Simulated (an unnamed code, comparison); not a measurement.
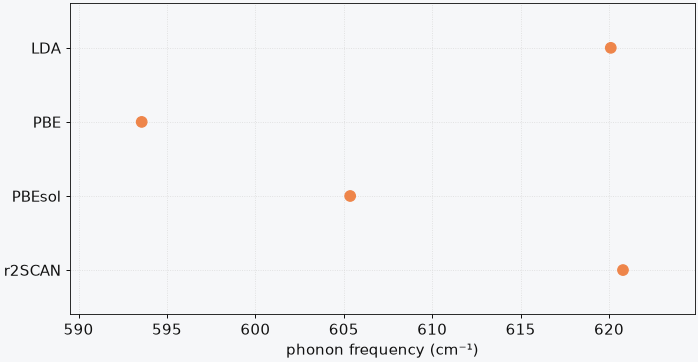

The plot gives the phonon frequency (A1 no.1) of AlN (wurtzite), space group P6_3mc (No. 186) by several levels of theory; the measured value is left out.

The given structure:
```yaml
crystal:
  lattice:
    - [3.11300, 0.00000, 0.00000]
    - [-1.55650, 2.69594, 0.00000]
    - [0.00000, 0.00000, 4.98100]
  atoms:
    - { symbol: Al, position: [0.33333, 0.66667, 0.00000] }
    - { symbol: Al, position: [0.66667, 0.33333, 0.50000] }
    - { symbol: N, position: [0.33333, 0.66667, 0.38000] }
    - { symbol: N, position: [0.66667, 0.33333, 0.88000] }
```

Computed with the unnamed code: density functional and related methods for the ideal system with static nuclei, beside a published experiment.

The measurement: Raman spectroscopy, 488 nm laser; thick MOCVD single-crystal film on sapphire with air-pocketed AlN layer.

Settings: LDA: 420 eV, k mesh 9×9×6, own relaxed cell; PBE: 420 eV, k mesh 9×9×6, own relaxed cell; PBEsol: 420 eV, k mesh 9×9×6, own relaxed cell; r2SCAN: 500 eV, k mesh 9×9×6, own relaxed cell.

Where a cell is printed it is the start; the values come from the cell relaxed at the level named.

### What does the experiment give, and which level comes nearest?

The measured value is 613 cm⁻¹. About equally near: LDA; r2SCAN; PBEsol. From nearest to farthest: LDA 620.1 (+1.1 %); r2SCAN 620.8 (+1.2 %); PBEsol 605.4 (−1.3 %); PBE 593.6 (−3.2 %) (values in cm⁻¹). The measurement lies within the span of the levels: LDA, with its smaller cell, is too stiff and PBE too soft.

Caveats: about the measurement: 22.5 µm film on sapphire, possible residual strain; A1(TO) is forbidden in c-plane backscattering, so may be weak or quasi-mode; about the measurement and the calculation: same zone-centre transverse mode, the only optical A1; 18.39 THz is 613 cm⁻¹, film may hold slight strain; runs made as convergence tests (coarser mesh, lower cutoff, thinner slab) are left out here.

Notes kept with the whole set of runs made for this paper; some concern runs or levels that aren't shown here:
- Warning in the output of PBE, cutoff lowered to 240 eV gamma on 9×9×6: Warning: basis.ecutwfc = 240 eV is below the records' recommended 420 eV, and the density's cutoff is lower with it unless basis.ecutrho_ratio is high enough to keep the records' density cutoff: compare with a run at a higher cutoff
- Warning in the output of PBE, coarse k mesh gamma on 3×3×2: WARN: field response: ε∞ stands inside a basis, on 6×6×4 points; the force constants stand on the 3×3×2 k-mesh, whose period is 8.65 times the interband length at k = (0.0000, 0.0000, 0.0000), direct gap 3.955 eV, under 14: take them and everything formed from them as unconverged, and compare with a denser kpoints.mp_grid
- The levels marked 'coarse k mesh' or 'cutoff lowered' are unconverged on purpose, to show what the saving costs.
- The runs used are flagged as follows: the cutoff lies below the one recommended for the datasets (PBE, cutoff lowered to 240 eV gamma on 9×9×6); the k mesh is coarse for the response to a field (PBE, coarse k mesh gamma on 3×3×2).
- A check of the database entry that serves as start cell says: inner coordinate u about 0.002 short. It is no reference to that extent; relaxed levels don't depend on it.

Timing: 14 of the runs behind this (unnamed code) needed 1.4 s to 3.6 min of wall time each (median 19 s), on 1 to 4 threads of various AMD EPYC, Arm Neoverse and Intel Xeon processors (where recorded). For example: PBEsol cell relaxation (4 atoms), 5 s on one thread; PBE cell relaxation (3 runs, 4 atoms), 1.4 to 23 s each on one thread; PBE+D3(BJ) cell relaxation (4 atoms), 8.7 s on 2 threads; PBEsol phonon run, 55 s on 2 threads; LDA phonon run, 87 s on 2 threads; r2SCAN phonon run, 2.3 min on 2 threads. Launch command of the longest: `dft run input.yaml --threads 1 --pin off --max-ram 2560MiB --backend cpu --events-out ev --progress --plain --runs-dir out`. The times give a sense of scale, and aren't a controlled comparison. Some hosts were shared, so the times are rough. The unnamed code was a development build.
